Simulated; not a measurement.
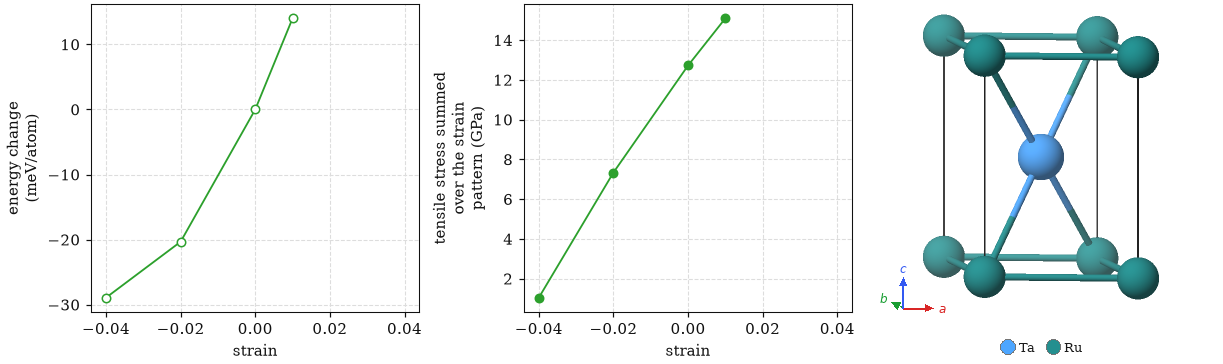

The picture above shows the energy change and tensile stress summed over the strain pattern against strain for TaRu, space group Cmmm (No. 65). The cell is drawn beside the plot.

Structure:
```
CELL_PARAMETERS angstrom
1.65412 -2.34161 0.00000
1.65412 2.34161 0.00000
0.00000 0.00000 4.16242
ATOMIC_POSITIONS crystal
Ta 0.50000 0.50000 0.50000
Ru 0.00000 0.00000 0.00000
```

Computed with an electronic-structure code: homogeneous strain of a crystal along one Voigt pattern with engineering shear, fractional coordinates fixed, by plane-wave density functional theory with PAW datasets, free energies less that of the undisturbed cell; scalar-relativistic. Level: LDA, no spin polarisation.

```
       setting                                                          value
   wave cutoff                                                         420 eV
        k mesh                                                       18×18×12
   occupations                                                       Gaussian
smearing width                                                        0.15 eV
       k shift                                         (0, 0, 0) (mesh steps)
         start                                                       as given
strain pattern  (1, 0, 0, 0, 0, 0) (xx yy zz yz xz xy with engineering shear)
```

The points at strain 0.03 and 0.04 are left out of the plot. What values does the calculation give there?

```
strain  energy change (meV/atom)  tensile stress summed over the strain pattern (GPa)
  0.03                     48.74                                                 19.3
  0.04                     69.11                                                 21.2
```

Limits of the calculation: reference crystal is not relaxed.

Timing: 6 of the runs behind this (LDA single point; inputs of 2 atoms) took 15 to 16 s of wall time each (median 15 s), on one thread (processor not recorded). Launch command: `dft run input.yaml --threads 1 --pin off --max-ram 1228MiB --backend cpu --events-out ev --progress --plain --runs-dir out`. The program was a development build.
